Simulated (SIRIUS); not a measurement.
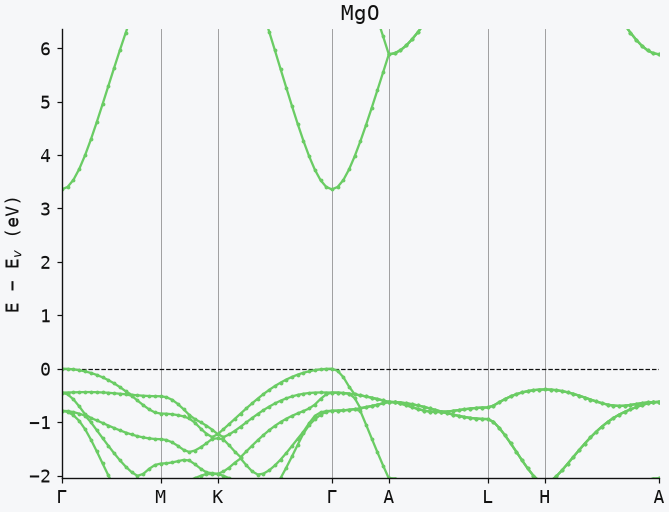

Describe the figure.

Band structure of wurtzite MgO, space group P6_3mc (No. 186), 4 atoms in the cell (a = 3.308 Å, c = 4.983 Å (hexagonal axes)). Method: PBEsol, all-electron FP-LAPW, no spin polarisation, no spin-orbit coupling, 9×9×6 k mesh, Fermi-Dirac smearing of 0.05 eV (SIRIUS 7.12.0). Energies are counted from the top of the valence band. The path runs straight from each named point to the next.

A wide-gap semiconductor or insulator. The gap along this path is 3.36 eV and direct: both edges lie at Γ. The top valence level at Γ is a single band, not degenerate (spin aside). The direct gaps are 3.36 eV at Γ and 6.51 eV at A.

LDA, GGA and most meta-GGA functionals understate gaps. The usual form of MgO is rocksalt.

Time and hardware: the PBEsol band structure behind this (4 atoms in its input) took 8.3 min on one thread of Arm Neoverse V2. The host was shared with other jobs.
